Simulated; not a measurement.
# A series of single points on ZnSe

System: ZnSe (4 atoms in the cell).
Method: DFT LDA, scalar-relativistic, plane waves, PAW, no spin polarisation.

The 6 runs differ only in the geometry, by a shift of atoms along one path in a fixed cell. The shift s is measured from run 4: Se4 moves along the Cartesian direction (0.00, 0.00, −1.00), and Se3 with it in fixed proportion. The structure derives from a Materials Project entry.

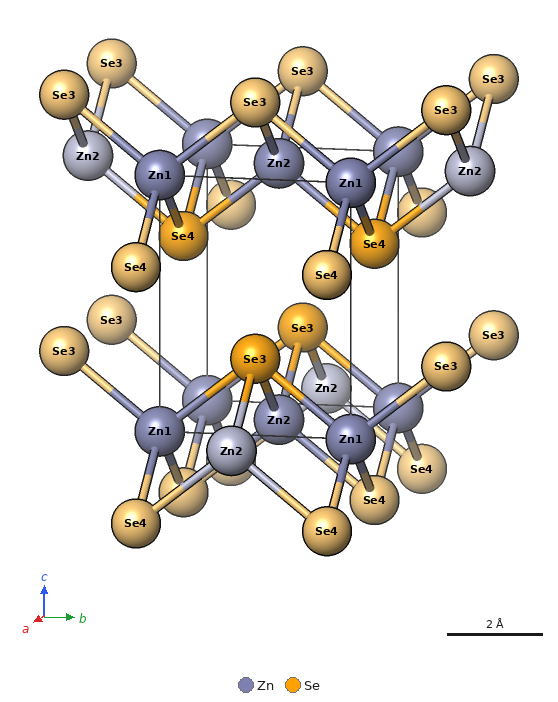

Figure 1. The structure of run 4 (ball-and-stick view of the cell of the calculation, seen slightly off an axis; neighbours outside the cell are drawn fainter; atoms are numbered from 1 in the order of the input).

## Input of run 4
```yaml
crystal:
  lattice:
    - [4.1605590088, 0.0, 0.0]
    - [0.0, 4.1605590088, 0.0]
    - [0.0, 0.0, 5.4910814719]
  atoms:
    - { symbol: Zn, position: [0.0, 0.0, 0.0] }
    - { symbol: Zn, position: [0.5, 0.5, 0.0] }
    - { symbol: Se, position: [0.0, 0.5, 0.298499582] }
    - { symbol: Se, position: [0.5, 0.0, 0.701500418] }
basis:
  ecutwfc: 520.0
kpoints:
  mp_grid: { grid: [8, 8, 6] }
hamiltonian:
  xc: lda
scf:
  occupations: { method: gaussian, width: 0.05 }
output:
  forces: true
  stress: true
  eigenvalues: true
```

Command:
```bash
dft run input.yaml --threads 1 --pin off --max-ram 2048MiB --backend cpu --events-out ev --progress --plain --runs-dir out
```

Run 5 differs from it as follows:
```diff
-    - { symbol: Se, position: [0.0, 0.5, 0.298499582] }
-    - { symbol: Se, position: [0.5, 0.0, 0.701500418] }
+    - { symbol: Se, position: [0.0, 0.5, 0.3173336233] }
+    - { symbol: Se, position: [0.5, 0.0, 0.6826663767] }
```

## Results, with one run withheld

```tsv
run	shift s of Se4 (Å)	free energy per atom, from the lowest run given (meV)	pressure (GPa)	gap on the mesh (eV)	force along the path (eV/Å)
1	−0.4137	60.47	3.07	0.72	2.935
2	−0.3103	7.36	−0.89	0.90	1.167
3	−0.2068	0.00	−4.30	1.22	−0.587
4	0.0000	113.02	−9.37	0.96	−3.645
5	0.1034	?	?	?	?
6	0.2068	358.39	−12.08	0.19	−5.635
```

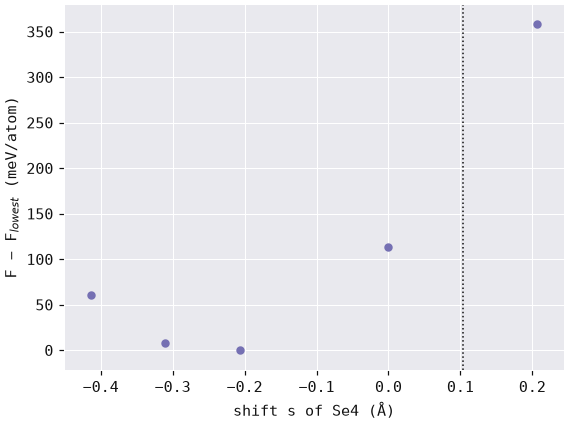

Figure 2. Free energy per atom of the runs given; the dotted line marks run 5.

Estimate the energy of run 5 from the others.

A cubic polynomial in the coordinate, fitted to the 5 runs given, misses them by at most 0.66 meV per atom. With x = s + 0.1448, it reads F = 17.948 + 398.64 x + 1877.1 x² − 730.08 x³ (meV per atom). At run 5 it gives 221.36 meV per atom, and the run itself gives 222.80. The slope of the fit gives a force −dF/ds of −4.782 eV/Å along the path (summed over the atoms that move), and the printed forces give −4.798 eV/Å. The fit has its minimum at s = −0.2451 Å. The gap on the mesh lies between 0.19 eV (run 6) and 1.22 eV (run 3); run 5 has 0.58 eV. These are gaps of this functional on this mesh, which can miss the band edges; they aren't the measured gap.

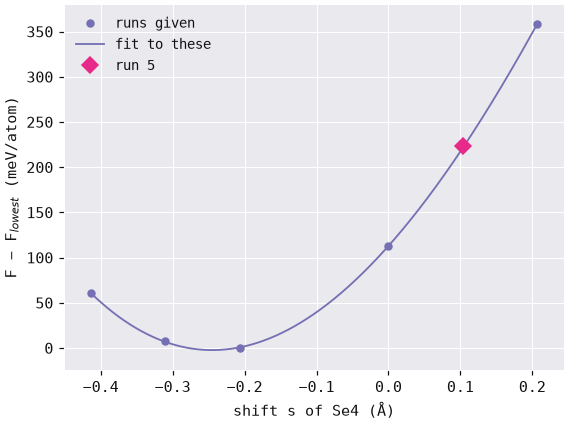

Figure 3. The fit and the withheld run.

## Output, shortened to warnings, some set-up lines, iterations and results (run 5)
```
Basis set: ecut = 520 eV, 2557 PW (Γ)
Symmetry: 16 space group operations
k-points: 60 of 384
Initial density: superposition of atomic densities (neutral atoms: chi_scale 0, normalization atom), corrected by the library's trained network
[...]
SCF iter   1: F=—  HF=-17259.963423 eV  |F-HF|=—  |Δ(HF+E_count)|=         —  Δρ=4.48e-3  dr2=1.61e-2  ethr=1.77e-3  ⟨swp⟩=6.3  Hψ=8700  notcnv=0
SCF iter   2: F=—  HF=-17259.959490 eV  |F-HF|=—  |Δ(HF+E_count)|=   3.93e-3  Δρ=2.33e-3  dr2=5.05e-3  ethr=2.87e-5  ⟨swp⟩=2.0  Hψ=3682  notcnv=0  defer=54
SCF iter   3: F=—  HF=-17259.959063 eV  |F-HF|=—  |Δ(HF+E_count)|=   4.27e-4  Δρ=1.43e-3  dr2=9.88e-4  ethr=9.02e-6  ⟨swp⟩=2.0  Hψ=3115  notcnv=0  defer=21
SCF iter   4: F=—  HF=-17259.958648 eV  |F-HF|=—  |Δ(HF+E_count)|=   4.15e-4  Δρ=3.35e-4  dr2=1.13e-4  ethr=1.76e-6  ⟨swp⟩=2.0  Hψ=2601  notcnv=0  defer=21
SCF iter   5: F=—  HF=-17259.958643 eV  |F-HF|=—  |Δ(HF+E_count)|=   4.70e-6  Δρ=1.11e-4  dr2=1.67e-5  ethr=2.02e-7  ⟨swp⟩=2.0  Hψ=2765  notcnv=0  defer=21
SCF iter   6: F=—  HF=-17259.958646 eV  |F-HF|=—  |Δ(HF+E_count)|=   2.99e-6  Δρ=3.55e-5  dr2=1.74e-6  ethr=2.98e-8  ⟨swp⟩=2.0  Hψ=2264  notcnv=0  defer=21
SCF iter   7: F=-17259.958647 eV  HF=-17259.958647 eV  |F-HF|=2.69e-8  |Δ(HF+E_count)|=   4.47e-7  Δρ=8.90e-6  dr2=8.50e-8  ethr=1.79e-10  ⟨swp⟩=6.3  Hψ=8825  notcnv=0
SCF 1 converged in 7 iterations: F = -17259.958647 eV  dr2 = 8.50e-8
SCF converged after 7 iterations
Free energy (F): -17259.958647 eV
Harris-Foulkes:  -17259.958647 eV  (|F-HF|=2.69e-8)
Internal energy: -17259.958647 eV  (E = F + TS)
E sigma→0 (E₀):  -17259.958647 eV
Fermi energy:    6.563850 eV
--- Per-component energies (eV) ---
  E_band       = -812.434999
  E_kinetic    = 492.894972
  E_local      = -8681.639924  (includes V_loc(G=0)·N_el)
  E_nonlocal   = 59.172676
  E_hartree    = 3995.990432
  E_xc         = -472.853816
  E_vxc        = -297.198935  (∫ρ·V_xc dr)
  E_paw        = -7170.906605  (= ΣΔE_a)
  E_vpaw       = -377.646916  (= ΣTr[D̂ρ^β])
  E_aug_tail   = -0.000401  (compensation charges beyond the density's cutoff)
  E_ewald      = -5490.164989
  E_core_change = 7.549007  (= ΣΔE_core)
  E_smearing   = -0.000000  (= −TS)
  E_closure    = -0.000000  (closes the sum)
  Σ components = -17259.958647   (vs F -17259.958647, Δ=0.00e0)
--- Forces (eV/Å), atoms counted from 1 ---
  atom   1  Zn     0.00000000     0.00000000     0.00000000
  atom   2  Zn     0.00000000     0.00000000    -0.00000000
  atom   3  Se     0.00000000     0.00000000    -2.39884652
  atom   4  Se     0.00000000     0.00000000     2.39884652
  max |Σ_I F_I| component: 4.44e-16 eV/Å
--- Stress (GPa, compression-positive) ---
       -9.319449       0.000000       0.000000
        0.000000      -9.319449       0.000000
        0.000000       0.000000     -14.394009
  P = ⅓ Tr σ = -11.0110 GPa (-110.110 kbar)
```

Time and hardware: 6 timed runs behind this (LDA single point; inputs of 4 atoms) needed 15 to 22 s of wall time each (median 16 s), on one thread of Intel Xeon Platinum 8259CL (Skylake/Cascade Lake). The hosts were shared, so the times are rough. The program was a development build.
